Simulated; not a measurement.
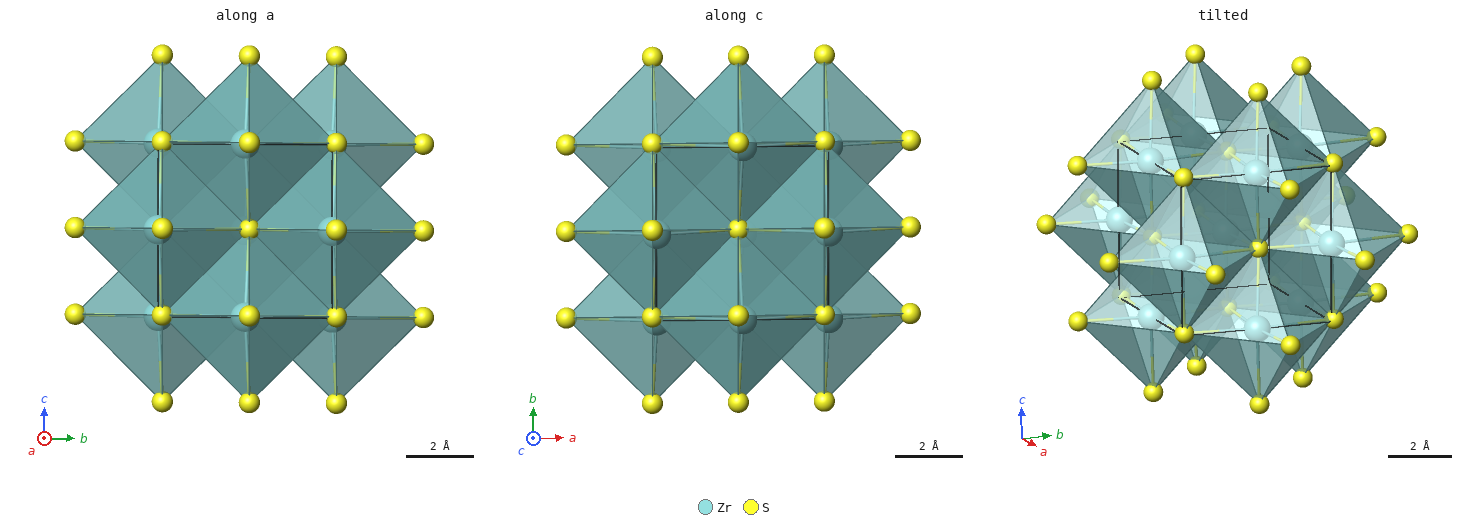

Polyhedral representation of a periodic structure, projected along the a axis, along the c axis and slightly off an axis. The edges of the drawn cell (a repeat of the simulation cell) are marked. Some atoms of the next cells are drawn as well.

Write a short crystallographic description.

- The structure is one of ZrS.
- Space group: P1, with no symmetry beyond the lattice.
- It is a distorted form of a face-centred cubic structure, space group Fm-3m (No. 225) within 0.45 Å: rock salt (NaCl type).
- One cell contains 4 Zr, 4 S, 8 atoms in all.
- The polyhedra are ZrS6 octahedra; they share corners and edges.
- Each Zr atom is coordinated by six S in a distorted octahedral arrangement at about 2.5 to 2.7 Å. Each S has six Zr in a distorted octahedral arrangement at about 2.5 to 2.7 Å. Some metal-metal contacts may not be counted.
- The bonds build a three-dimensional framework.

Source of the structure: a structure as deposited in the Crystallography Open Database. The cell was then strained or its atoms displaced on purpose. An electronic-structure calculation with the program was run on it.

At this level of theory the cell isn't at rest (compressed, at 6 GPa and force components up to 0.9 eV/Å), so its distances can differ from those at equilibrium, the more so the softer the solid.

The PBE single point behind this (2 atoms in its input) took 14 s of wall time on one thread of Intel Xeon 6975P-C (Granite Rapids), with a peak memory of 0.63 GiB. Launch command: `dft run input.yaml --threads 1 --pin off --max-ram 2560MiB --backend cpu --events-out ev --progress --plain --runs-dir out`. The host was shared, so the time is rough. The program was a development build.
